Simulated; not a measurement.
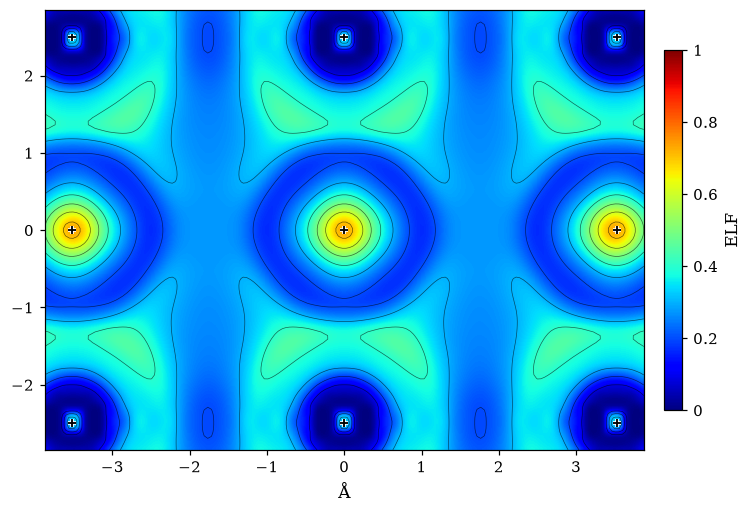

The ELF on a plane through atoms (crosses mark nuclei in the plane).

Theory: DFT PBEsol, scalar-relativistic, plane waves, PAW.

Candidates:
A. P2W, a = 8.46 Å, b = 3.15 Å, c = 7.45 Å, α = 90.00°, β = 119.23°, γ = 90.00°. Space group C2/m.
B. Ni3Ge, a = 3.52 Å, b = 3.52 Å, c = 3.52 Å, α = 90.00°, β = 90.00°, γ = 90.00°. Space group Pm-3m; a cell that goes back to a database of computed crystals (as listed there, or changed since), not necessarily the ambient phase; computed without spin polarisation.
C. SrPb, a = 5.03 Å, b = 12.20 Å, c = 4.61 Å, α = 90.00°, β = 90.00°, γ = 90.00°. Space group Cmcm.

### Which candidate gave the map?

Candidate B: Ni3Ge on the (101) plane of the conventional cell, which holds Ni and Ge. Ni–Ge (2.49 Å): the ELF is about 0.35 at the midpoint.

Time and hardware: 3 timed runs behind this (PBEsol cell relaxation; inputs of 4 to 6 atoms) took 59 s to 5.7 min of wall time each, on one thread of Arm Neoverse N1 or Arm Neoverse V1. The hosts were shared with other jobs. The program was a development build.
